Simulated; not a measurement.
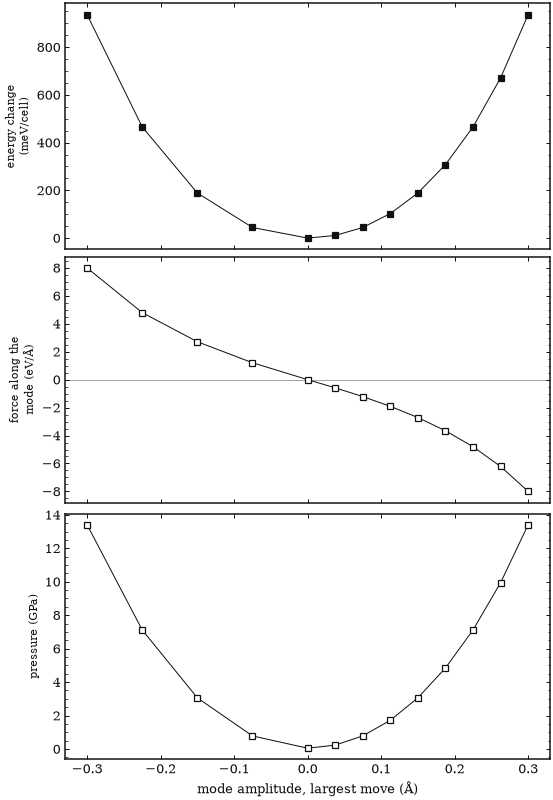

Computed with an electronic-structure code: a normal mode of the cell frozen into a crystal at growing amplitude, by plane-wave density functional theory with PAW datasets, free energies less that of the undisturbed cell, pressure positive in compression; scalar-relativistic. Level: PBEsol, no spin polarisation.

wave cutoff 420 eV; k mesh 14×14×14; occupations Gaussian; smearing width 0.15 eV; k shift (0, 0, 0) (mesh steps); start relaxed.

The given structure:
```
CELL_PARAMETERS angstrom
0.00000 2.79841 2.79841
2.79841 0.00000 2.79841
2.79841 2.79841 0.00000
ATOMIC_POSITIONS crystal
Al 0.50000 0.50000 0.50000
Ni 0.25000 0.25000 0.25000
Ni 0.00000 0.00000 0.00000
Ni 0.75000 0.75000 0.75000
```

Displacement pattern for amplitude 1 (x, y, z for each atom, in the order of the cell):
```json
{"atom": "Al1", "x": "0.00", "y": "0.00", "z": "0.00"}
{"atom": "Ni2", "x": "0.00", "y": "1.00", "z": "0.00"}
{"atom": "Ni3", "x": "0.00", "y": "0.00", "z": "0.00"}
{"atom": "Ni4", "x": "0.00", "y": "-1.00", "z": "0.00"}
```

**Figure.** Energy change, force along the mode and pressure against mode amplitude for AlNi₃, space group Fm-3m (No. 225).

The points at mode amplitude −0.225, −0.075, 0.15 and 0.3 follow from computed ones by symmetry.

The energy rises on both sides of the starting structure, which is therefore the lowest of these points. The energy change is 936.4 meV/cell at mode amplitude −0.3000 Å and 936.4 meV/cell at 0.3000 Å; the lowest computed point is at mode amplitude 0.0000 Å (0.0 meV/cell), and no other minimum shows. The force along the mode falls from 8.0 eV/Å at mode amplitude −0.3000 Å to −8.0 eV/Å at 0.3000 Å, and changes sign near 0.000 Å. The pressure goes from 13.4 GPa at mode amplitude −0.3000 Å to 13.4 GPa at 0.3000 Å, not monotonically, with a low of 0.1 GPa at 0.0000 Å. The harmonic force constant k (E = k x²/2 near the start) is 15.5 eV/Å².

Note: no spin polarisation, a magnetic state may lie lower.

Run times: 9 of the runs behind this (PBEsol single point; inputs of 4 atoms) took 5 to 19 s of wall time each (median 16 s), on 1 to 2 threads of Intel Xeon 6975P-C (Granite Rapids) or Intel Xeon Platinum 8488C (Sapphire Rapids). Launch command of the longest: `dft run input.yaml --threads 2 --pin off --max-ram 5120MiB --backend cpu --events-out ev --progress --plain --runs-dir out`. The hosts were shared with other jobs. The program was a development build.
